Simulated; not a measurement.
```cif
data_structure
_symmetry_space_group_name_H-M 'P 1'
_symmetry_Int_Tables_number 1
_cell_length_a 3.6811
_cell_length_b 3.6811
_cell_length_c 15.6934
_cell_angle_alpha 90.000
_cell_angle_beta 90.000
_cell_angle_gamma 120.000
_cell_volume 184.16
loop_
_atom_site_label
_atom_site_type_symbol
_atom_site_fract_x
_atom_site_fract_y
_atom_site_fract_z
_atom_site_occupancy
Ga1 Ga 0.33351 0.66690 0.67938 1
Ga2 Ga 0.69994 0.37878 0.32062 1
Ga3 Ga 0.66532 0.33149 0.16480 1
Ga4 Ga 0.33330 0.66662 0.83520 1
Se1 Se 0.66668 0.33335 0.60170 1
Se2 Se 0.30382 0.62635 0.39830 1
S1 S 0.33627 0.67068 0.09828 1
S2 S 0.66667 0.33334 0.90172 1
```

Space group P1; a cell that goes back to a database of computed crystals (as listed there, or changed since), not necessarily the ambient phase; not relaxed (largest force 1.5 eV/Å).

These are results of an electronic-structure code, DFT PBE+D3(BJ), scalar-relativistic, plane waves, PAW, not measurements.

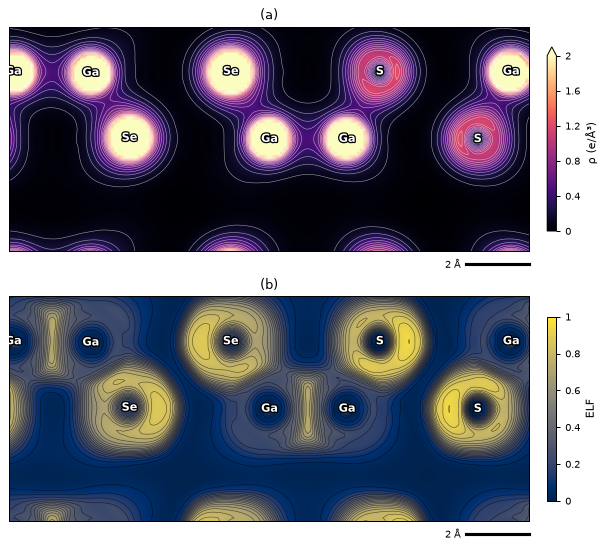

Ga₂SeS. (a) valence pseudo-density; (b) ELF on the (110) plane of the conventional cell.

What does the map show?

Answer.
- Atoms in the plane: Ga, Se and S.
- Ga–S (2.37 Å): ρ is about 0.52 e/Å³ halfway; the ELF peaks at about 0.90 in the valence shell of S, 0.8 Å from its nucleus, and is about 0.65 at the midpoint.
- Ga–Ga (2.45 Å): ρ at the midpoint is about 0.46 e/Å³; the ELF peaks at about 0.75 between the atoms.
- Ga–Se (2.40 Å): ρ is about 0.54 e/Å³ halfway; the ELF is about 0.70 at the midpoint.
- Ga–Se (2.45 Å): ρ is about 0.51 e/Å³ halfway; the ELF is about 0.70 at the midpoint.
- Between the atoms the lowest density in this plane is 0.007 e/Å³.
- The ELF also peaks beside S and Se, away from the bonds: lone-pair regions.

Does the calculation give a band gap?

Answer. It is gapped, with a Kohn–Sham gap of 1.2 eV at the computed k-points (the band edges may lie off the mesh, which would make the gap smaller).

The PBE+D3(BJ) single point behind this (8 atoms in its input) took 99 s of wall time on 2 threads of Arm Neoverse V1, with a peak memory of 1.2 GiB. Launch command: `dft run input.yaml --threads 2 --pin off --max-ram 5120MiB --backend cpu --events-out ev --progress --plain --runs-dir out`. The host was shared, and the program was a development build.
